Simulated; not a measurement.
Consider BeTe.

```yaml
crystal:
  lattice:
    - [5.66394, 0.00000, 0.00000]
    - [0.00000, 0.00000, -5.66394]
    - [0.00000, 5.66394, 0.00000]
  atoms:
    - { symbol: Be, position: [0.50000, 0.50000, 0.00000] }
    - { symbol: Be, position: [0.00000, 0.50000, 0.50000] }
    - { symbol: Be, position: [0.00000, 0.00000, 0.00000] }
    - { symbol: Be, position: [0.50000, 0.00000, 0.50000] }
    - { symbol: Te, position: [0.75000, 0.75000, 0.25000] }
    - { symbol: Te, position: [0.25000, 0.75000, 0.75000] }
    - { symbol: Te, position: [0.25000, 0.25000, 0.25000] }
    - { symbol: Te, position: [0.75000, 0.25000, 0.75000] }
```

Space group F-43m; a structure taken from a database or generated by program, which may or may not match a known phase.

All numbers below come from DFT HSE06, scalar-relativistic, plane waves, PAW.

### What will maps of the valence pseudo-density and electron localisation function show?

Be–Te (2.45 Å): ρ at the midpoint is about 0.5 e/Å³; the ELF peaks at about 0.90 between the atoms; localised, covalent bonding.

### Metal or insulator at this level of theory?

It is gapped, with a Kohn–Sham gap of 2.7 eV on the k-point mesh (the band edges may lie off the mesh, which would make the gap smaller).

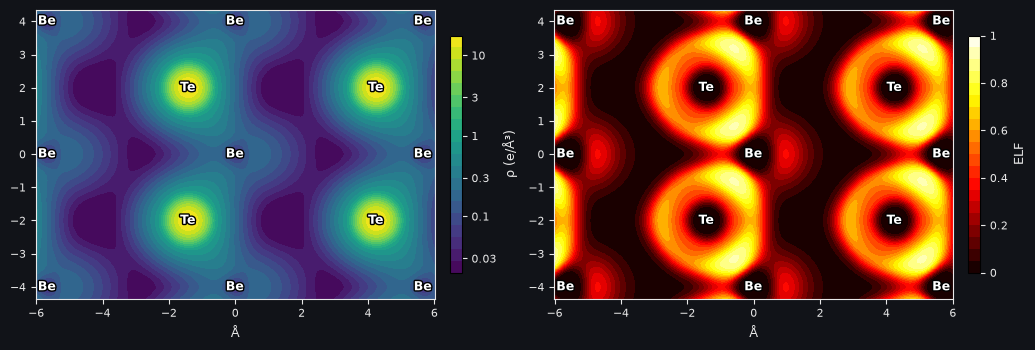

Computed valence pseudo-density and electron localisation function on the (011) plane of the conventional cell, in this order. 

A run of the HSE06 single point behind this (2 atoms in its input) took 4.1 min of wall time on one thread of Arm Neoverse V2, with a peak memory of 1.2 GiB. The command was `dft run input.yaml --threads 1 --pin off --max-ram 2560MiB --backend cpu --events-out ev --progress --plain --runs-dir out`. The host was shared, and the program was a development build.
